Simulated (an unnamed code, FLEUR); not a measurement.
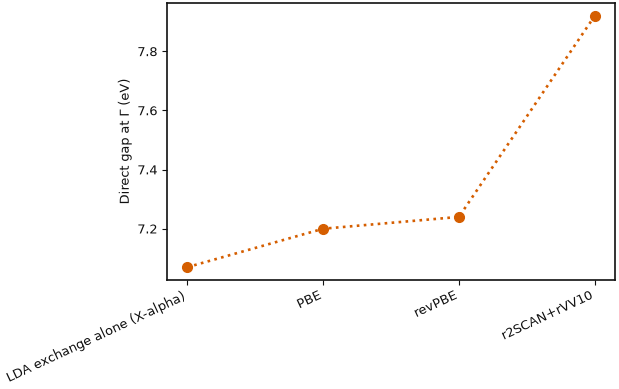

Direct gap at Γ, by several methods on one cell of ScF$_{3}$, space group Pm-3m (No. 221), 4 atoms in the cell, volume scaled by a factor 0.94; cubic a = 3.931 Å. All runs are without spin-orbit coupling and carry no moments. The cell is at 11 GPa in PBE. The smallest gap is indirect or lies off these points.

### How do the methods rank at Γ?

From low to high: LDA exchange alone (X-alpha) 7.07, PBE 7.20, revPBE 7.24, r2SCAN+rVV10 7.92 eV.

```csv
method,program,Γ (eV)
LDA exchange alone (X-alpha),FLEUR,7.07
PBE,unnamed code,7.20
revPBE,unnamed code,7.24
r2SCAN+rVV10,unnamed code,7.92
```

Settings. LDA exchange alone (X-alpha): all-electron, 7×7×7 k mesh, Fermi-Dirac smearing of 0.05 eV (FLEUR MaX-R8.1 (later development tree)). PBE: unnamed-code PAW, 7×7×7 k mesh, 420 eV cutoff, Fermi-Dirac smearing of 0.05 eV (unnamed code). revPBE: revPBE with D3(BJ) dispersion, unnamed-code PAW, 7×7×7 k mesh, 420 eV cutoff, Fermi-Dirac smearing of 0.05 eV (unnamed code). r2SCAN+rVV10: unnamed-code PAW, 7×7×7 k mesh, 500 eV cutoff, Fermi-Dirac smearing of 0.05 eV (unnamed code).

These are four of the 16 methods that were run on this cell. Runs that lie over 0.07 eV from the median of the programs for their method weren't drawn. The runs come from different programs, which adds differences of its own. LDA, GGA and most meta-GGA functionals understate gaps. revPBE and r2SCAN+rVV10: the PAW data sets were made with another functional. Over all k points computed the smallest gap is 6.57 eV in LDA exchange alone (X-alpha), 6.70 eV in PBE, 6.75 eV in revPBE and 7.43 eV in r2SCAN+rVV10, from the valence top at a point off the named ones to the conduction bottom at Γ, and such a mesh can miss a smaller one.

Time and hardware: 4 timed runs behind this (inputs of 4 atoms), on 1 to 2 threads of various AMD EPYC, Arm Neoverse and Intel Xeon processors. For example: PBE single point in the unnamed code, 1.2 s on one thread; revPBE+D3(BJ) single point in the unnamed code, 1.2 s on 2 threads. Each time covers all that its run computed. The hosts were shared, so the times are rough. The unnamed code was a development build.
